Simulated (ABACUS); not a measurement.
## ScGa3: 7 runs along one coordinate

System: ScGa3 (Pm-3m, 4 atoms in the cell).
Method: Kohn-Sham DFT of a periodic cell, PBE, PseudoDojo NC SR 0.4.1 PBE standard, no spin polarisation (ABACUS 3.10.1).

The 7 runs differ only in the geometry, by an even scaling of the cell at fixed fractional positions. The structure derives from an entry of the Crystallography Open Database.

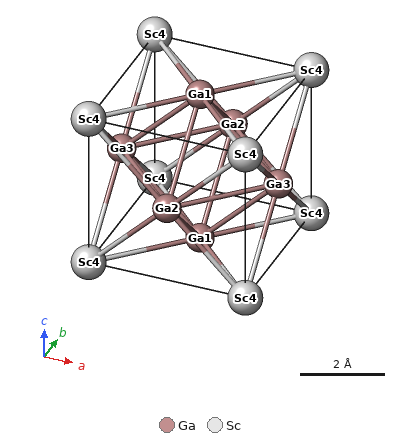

Figure 1. The structure of run 4 (ball-and-stick view of the cell of the calculation, seen at an oblique angle; atoms are numbered from 1 in the order of the input).

## The input of run 4
```
INPUT_PARAMETERS
suffix              ScGa3
calculation         scf
basis_type          pw
pseudo_dir          ./
symmetry            1
dft_functional      pbe
ecutwfc             81
pseudo_rcut         10
nspin               1
nbands              30
ks_solver           dav
smearing_method     fd
smearing_sigma      0.00367493
scf_thr             1e-08
scf_nmax            100
mixing_type         broyden
mixing_beta         0.7
cal_force           1
cal_stress          1
kpar                4
```

## File STRU of run 4
```
ATOMIC_SPECIES
Ga 69.7230 Ga.upf
Sc 44.9559 Sc.upf

LATTICE_CONSTANT
1.8897261246

LATTICE_VECTORS
4.0950000000 0.0000000000 0.0000000000
0.0000000000 4.0950000000 0.0000000000
0.0000000000 0.0000000000 4.0950000000

ATOMIC_POSITIONS
Direct

Ga
0.0
3
0.5000000000 0.5000000000 0.0000000000 1 1 1
0.5000000000 0.0000000000 0.5000000000 1 1 1
0.0000000000 0.5000000000 0.5000000000 1 1 1

Sc
0.0
1
0.0000000000 0.0000000000 0.0000000000 1 1 1
```

## File KPT of run 4
```
K_POINTS
0
Gamma
7 7 7 0 0 0
```

Command:
```bash
OMP_NUM_THREADS=1 mpirun -np 4 abacus > log
```

Run 3 differs from it as follows:
```diff
-4.0950000000 0.0000000000 0.0000000000
-0.0000000000 4.0950000000 0.0000000000
-0.0000000000 0.0000000000 4.0950000000
+4.0675159504 0.0000000000 0.0000000000
+0.0000000000 4.0675159504 0.0000000000
+0.0000000000 0.0000000000 4.0675159504
```

## Results, with one run withheld

| run | volume per atom (Å³) | free energy per atom, from the lowest run given (meV) | pressure (GPa) |
| --- | --- | --- | --- |
| 1 | 16.137 | 27.54 | 6.78 |
| 2 | 16.481 | 15.12 | 4.77 |
| 3 | 16.824 | ? | ? |
| 4 | 17.167 | 1.81 | 1.51 |
| 5 | 17.511 | 0.00 | 0.15 |
| 6 | 17.854 | 0.96 | −1.09 |
| 7 | 18.197 | 4.48 | −2.24 |

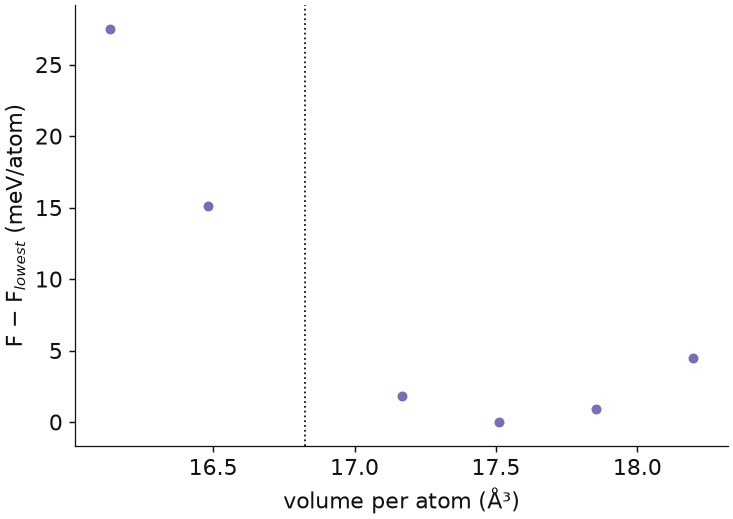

Figure 2. Free energy per atom of the runs given; the dotted line marks run 3.

Fit the runs given and predict run 3.

A cubic polynomial in V^(−2/3) (the Birch–Murnaghan form), fitted to the 6 runs given, misses them by at most 0.03 meV per atom. With x = V^(−2/3) − 0.15008 Å⁻², it reads F = 1.4931 + 1506.8 x + 3.7503e+05 x² + 1.041e+06 x³ (meV per atom). At run 3 it gives 6.71 meV per atom, and the run itself gives 6.71. The slope of the fit gives a pressure −dF/dV of 3.09 GPa there, and the run prints 3.02 GPa. The two needn't agree exactly: the fit is approximate, and the printed stress carries an error of its own. The fit has its minimum at 17.554 Å³ per atom, where V d²F/dV² gives 65.6 GPa: the bulk modulus at this level, since symmetry fixes the shape and the positions.

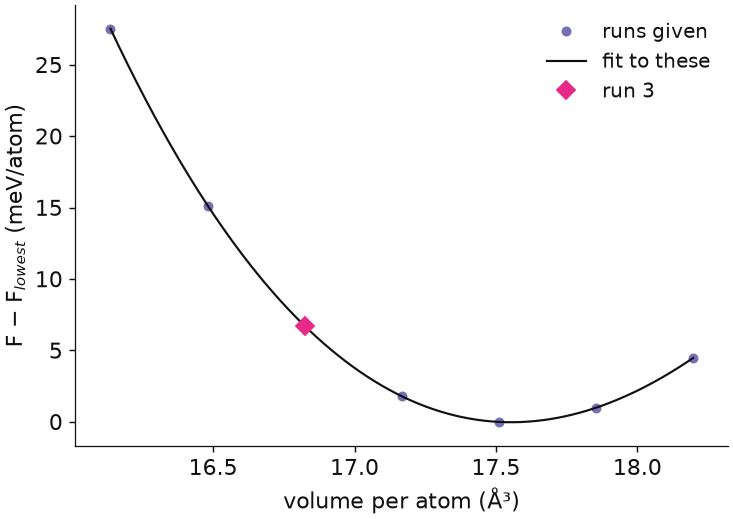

Figure 3. The fit and the withheld run.

## Some lines of the output (run 3)
```
[...]
                             Volume (A^3) = 67.2957
 E_Fermi        0.9711865441         13.2136708205
 E_Fermi        0.9698311642         13.1952299306
 E_Fermi        0.9624545246         13.0948656007
 E_Fermi        0.9656759563         13.1386954278
 E_Fermi        0.9648509181         13.1274702061
 E_Fermi        0.9649027240         13.1281750617
 E_Fermi        0.9649094665         13.1282667985
 E_KS(sigma->0) -555.7679200277      -7561.6104779849
 E_Fermi        0.9649053451         13.1282107233
 final etot is -7561.6228314 eV
 EFERMI = 13.128210723 eV
 TOTAL-PRESSURE: 30.198528 KBAR
 !FINAL_ETOT_IS -7561.6228313589062964 eV
```

Cost: 7 timed runs behind this (PBE equation of state; inputs of 4 atoms) needed 12 to 16 s of wall time each (median 14 s), on 4 MPI ranks of Intel Xeon Platinum 8488C (Sapphire Rapids). The hosts were shared, so the times are rough.
